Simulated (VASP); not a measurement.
## A series of single points on Bi₂Te₂Se

System: Bi₂Te₂Se (R-3m, 5 atoms in the cell).
Method: Kohn-Sham DFT of a periodic cell, PBEsol, VASP PAW PBE potentials, recommended, no spin polarisation (VASP 6.6.1).

The 7 runs differ only in the geometry, by an even scaling of the cell at fixed fractional positions. The structure derives from a Materials Project entry.

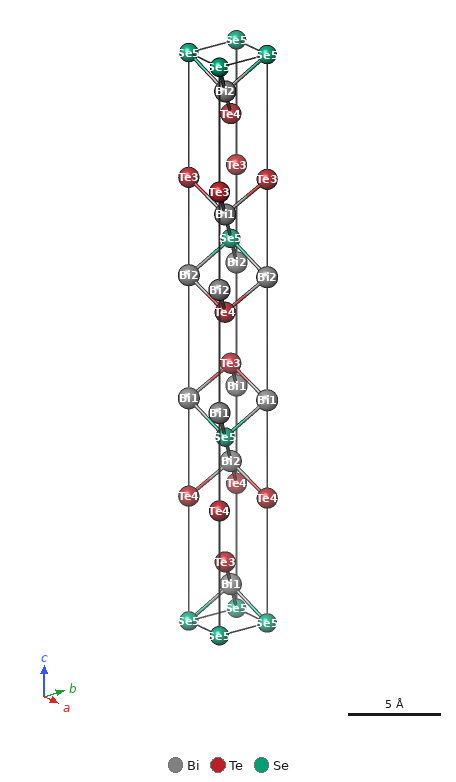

Figure 1. The structure of run 4 (ball-and-stick view of the cell 3 times as large as that of the calculation, set on its symmetry axes, seen slightly off an axis; atoms are numbered from 1 in the order of the input). An atom can appear more than once, as a periodic image.

**INCAR of run 4**
```
PREC     = Accurate       # precision mode
ENCUT    = 520            # plane-wave cutoff, eV
EDIFF    = 1E-7           # SCF threshold, eV
ISMEAR   = -1             # smearing method
SIGMA    = 0.05           # smearing width, eV
LREAL    = F              # projectors in reciprocal space
LASPH    = T              # aspherical terms in the spheres
NELM     = 80             # most SCF steps
ALGO     = Normal         # electronic algorithm
ISIF     = 2              # what is computed and relaxed
LWAVE    = F              # write WAVECAR
LCHARG   = F              # write CHGCAR
GGA      = PS             # functional
NBANDS   = 32             # bands
KPAR     = 2
```

**KPOINTS of run 4**
```
Automatic mesh
0
Gamma
  7 7 7
```

**POSCAR of run 4**
```
Bi2Te2Se
1.0
    2.1609687617      1.2476358963     10.5855712543
   -2.1609687617      1.2476358963     10.5855712543
    0.0000000000     -2.4952717926     10.5855712543
Bi Te Se
2 2 1
Direct
    0.3917212400      0.3917212400      0.3917212400
    0.6082787600      0.6082787600      0.6082787600
    0.7804048700      0.7804048700      0.7804048700
    0.2195951300      0.2195951300      0.2195951300
    0.0000000000      0.0000000000      0.0000000000
```

Command:
```bash
cat potpaw_PBE.64/Bi_d/POTCAR potpaw_PBE.64/Te/POTCAR potpaw_PBE.64/Se/POTCAR > POTCAR
mpirun -np 2 vasp_std > vasp.out
```

Run 3 differs from it as follows:
```diff
-    2.1609687617      1.2476358963     10.5855712543
-   -2.1609687617      1.2476358963     10.5855712543
-    0.0000000000     -2.4952717926     10.5855712543
+    2.1464651786      1.2392622487     10.5145250113
+   -2.1464651786      1.2392622487     10.5145250113
+    0.0000000000     -2.4785244974     10.5145250113
```

**Results, with one run withheld**

| run | volume per atom (Å³) | free energy per atom, from the lowest run given (meV) | pressure (GPa) | gap on the mesh (eV) |
| --- | --- | --- | --- | --- |
| 1 | 32.193 | 5.51 | 1.88 | 0.36 |
| 2 | 32.878 | 0.00 | 0.65 | 0.37 |
| 3 | 33.563 | ? | ? | ? |
| 4 | 34.248 | 3.42 | −1.43 | 0.40 |
| 5 | 34.933 | 11.33 | −2.31 | 0.41 |
| 6 | 35.618 | 22.79 | −3.09 | 0.42 |
| 7 | 36.303 | 37.41 | −3.79 | 0.43 |

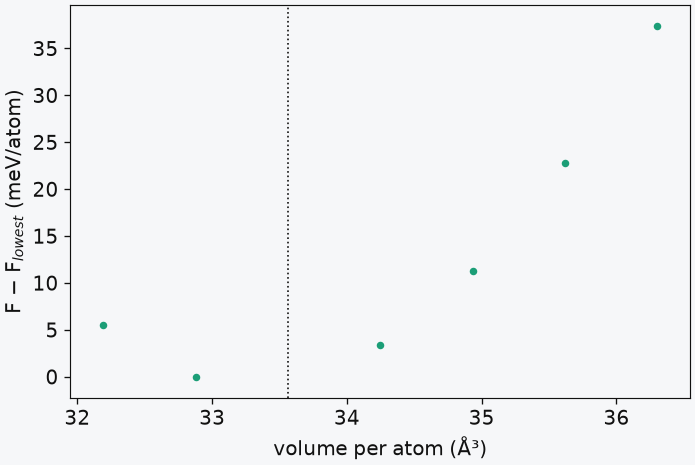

Figure 2. Free energy per atom of the runs given; the dotted line marks run 3.

Estimate the energy of run 3 from the others.

A cubic polynomial in V^(−2/3) (the Birch–Murnaghan form), fitted to the 6 runs given, misses them by under 0.01 meV per atom. With x = V^(−2/3) − 0.09471 Å⁻², it reads F = 3.9685 − 5037.6 x + 1.3029e+06 x² + 3.7859e+06 x³ (meV per atom). At run 3 it gives −0.52 meV per atom, and the run itself gives −0.52. The slope of the fit gives a pressure −dF/dV of −0.42 GPa there, and the run prints −0.45 GPa. The fit has its minimum at 33.293 Å³ per atom, where V d²F/dV² gives 52.9 GPa. Cell shape and fractional positions are held, so this is the stiffness under even scaling; the relaxed bulk modulus wasn't computed and can be far lower in a crystal of layers, chains or molecules like this one. The gap on the mesh goes, without turning, from 0.36 eV in run 1 to 0.43 eV in run 7; run 3 has 0.38 eV. These are gaps of this functional on this mesh, which can miss the band edges; they aren't the measured gap.

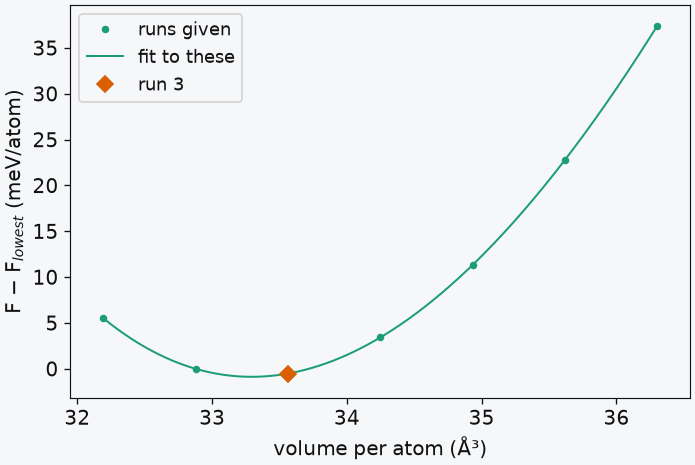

Figure 3. The fit and the withheld run.

**OSZICAR and lines of OUTCAR (run 3)**
```
N       E                     dE             d eps       ncg     rms          rms(c)
DAV:   1     0.439714767560E+03    0.43971E+03   -0.22153E+04  2816   0.148E+03
DAV:   2     0.265527775396E+02   -0.41316E+03   -0.39691E+03  2976   0.380E+02
DAV:   3    -0.193272435839E+02   -0.45880E+02   -0.43462E+02  3712   0.137E+02
DAV:   4    -0.212748436071E+02   -0.19476E+01   -0.19392E+01  3160   0.299E+01
DAV:   5    -0.213547857151E+02   -0.79942E-01   -0.79934E-01  4024   0.617E+00    0.651E+00
DAV:   6    -0.209163995273E+02    0.43839E+00   -0.56722E-01  3640   0.539E+00    0.471E+00
DAV:   7    -0.209207822799E+02   -0.43828E-02   -0.30962E-01  3528   0.222E+00    0.134E+00
DAV:   8    -0.209165012251E+02    0.42811E-02   -0.22072E-02  3280   0.111E+00    0.503E-01
DAV:   9    -0.209170216944E+02   -0.52047E-03   -0.64176E-03  3128   0.394E-01    0.778E-02
DAV:  10    -0.209169687346E+02    0.52960E-04   -0.30466E-04  3816   0.125E-01    0.382E-02
DAV:  11    -0.209169902460E+02   -0.21511E-04   -0.91698E-05  3400   0.479E-02    0.198E-02
DAV:  12    -0.209169946053E+02   -0.43592E-05   -0.13484E-05  3344   0.240E-02    0.445E-03
DAV:  13    -0.209169949109E+02   -0.30558E-06   -0.90901E-07  3528   0.513E-03    0.240E-03
DAV:  14    -0.209169949374E+02   -0.26564E-07   -0.15447E-07  2376   0.242E-03
   1 F= -.20916995E+02 E0= -.20916931E+02  d E =-.128525E-03
[... from OUTCAR:]
  free energy    TOTEN  =       -20.91699494 eV
  energy without entropy =      -20.91686641  energy(sigma->0) =      -20.91693067
 E-fermi :   5.1051     XC(G=0):  -9.2763     alpha+bet :-10.2075
  free  energy   TOTEN  =       -20.9169949374 eV
  energy  without entropy=      -20.9168664121  energy(sigma->0) =      -20.91693067
```

Notes: Spin–orbit coupling is left out, which matters for Bi.

Wall time of the runs with 5 atoms in the input: PBEsol equation of state (6 runs), 7.1 to 12 min each; PBEsol single point, 11 min. They ran on 2 MPI ranks of Intel Xeon 6975P-C (Granite Rapids). The times give a sense of scale, and aren't a controlled comparison. The hosts were shared, so the times are rough.
